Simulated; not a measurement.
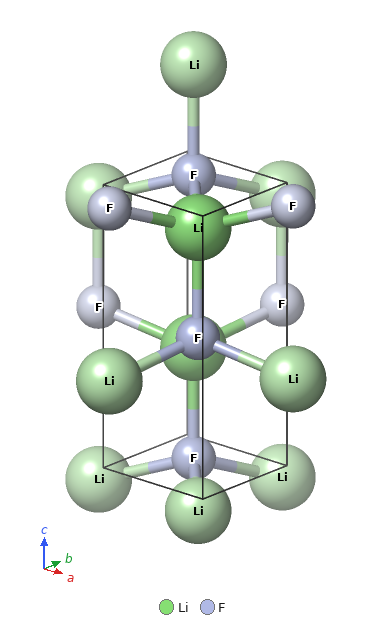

A ball-and-stick rendering, viewed slightly off an axis. The unit cell is outlined; an atom on or near a face, edge or corner is repeated at each equivalent position. Periodic images bonded to atoms of the box are shown as well, in fainter colours.

LiF, a = 3.081 Å, b = 3.115 Å, c = 4.785 Å, α = 90.00°, β = 90.00°, γ = 121.10°. Strictly the space group is P2_1 (No. 4, within 0.01 Å). It is a distorted form of a primitive hexagonal structure, space group P6_3mc (No. 186) within 0.25 Å: wurtzite. The structure comes from a structure listed in the Materials Project. The cell was then strained or its atoms displaced on purpose. An electronic-structure calculation with the program was run on it.

This one geometry was computed with an electronic-structure code (DFT, plane waves, PAW) at three levels of theory: r2SCAN, HSE06 and PBE. It was relaxed with r2SCAN and then strained.

Question: Which level gives the highest pressure at this volume, and what does that say about its equilibrium volume?

Answer: Highest: PBE (3.0 GPa), which points to the largest equilibrium volume. Lowest, with the smallest volume: r2SCAN (0.0 GPa). Levels within 0.5 GPa of each other can't be told apart.

Question: How does the band gap change with the level of theory?

Answer: PBE: a gap of 7.85 eV, direct; r2SCAN: a gap of 8.58 eV, direct; HSE06: a gap of 10.03 eV, direct.

Question: Collect the results in a table.

Answer:
| level | cutoff (eV) | k-mesh of the run's cell | gap (eV) | pressure (GPa) |
| --- | --- | --- | --- | --- |
| r2SCAN | 500 | 12×12×6 | 8.58 | 0.0 |
| HSE06 | 420 | 6×6×4 | 10.03 | 0.8 |
| PBE | 420 | 12×12×6 | 7.85 | 3.0 |

Gaps are taken on the k-mesh, the band path or extra points of each run.

Wall time of the runs with 4 atoms in the input: PBE single point, 9.8 s; r2SCAN single point, 17 s; HSE06 single point, 56 s. They ran on 4 threads of Arm Neoverse N1. Launch command: `dft run input.yaml --threads 4 --pin off --max-ram 3686MiB --backend cpu --events-out ev --progress --plain --runs-dir out`. This isn't a like-for-like benchmark. The hosts were shared with other jobs. The program was a development build.
